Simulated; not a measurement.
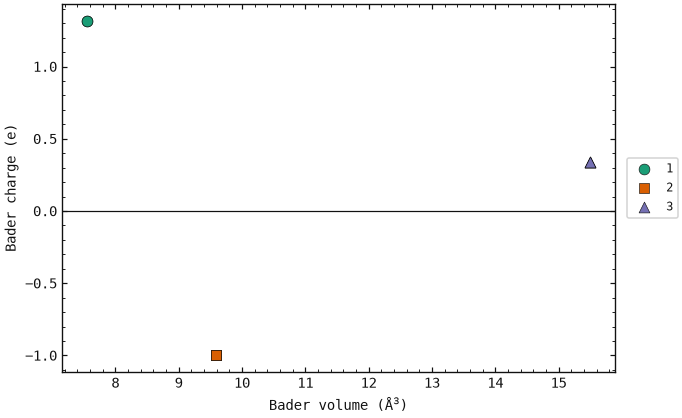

Bader charges of the atoms (positive: electrons lost), against the volumes of their basins.

Calculation on NiAg2O2, space group R-3m (No. 166), 10 atoms in the cell.

DFT with PBE, PAW plane waves, U = 5.56 eV, J = 0.41 eV on Ni d, spin-polarised, 7×4×7 k mesh, 420 eV cutoff, Methfessel-Paxton smearing of 0.078 eV.

Q: Which number is which element?

A: 1 is Ni; 2 is O; 3 is Ag. The Bader charges are Ni +1.32 e, Ag +0.34 e and O −1.00 e.

The atoms aren't at rest in this cell (largest force 1.1 eV/Å), so the relaxed material can differ. The cell is at 13 GPa in this functional.

Cost: the run behind this (10 atoms in its input) took 67 s of wall time on 2 threads (processor not recorded). The program was a development build.
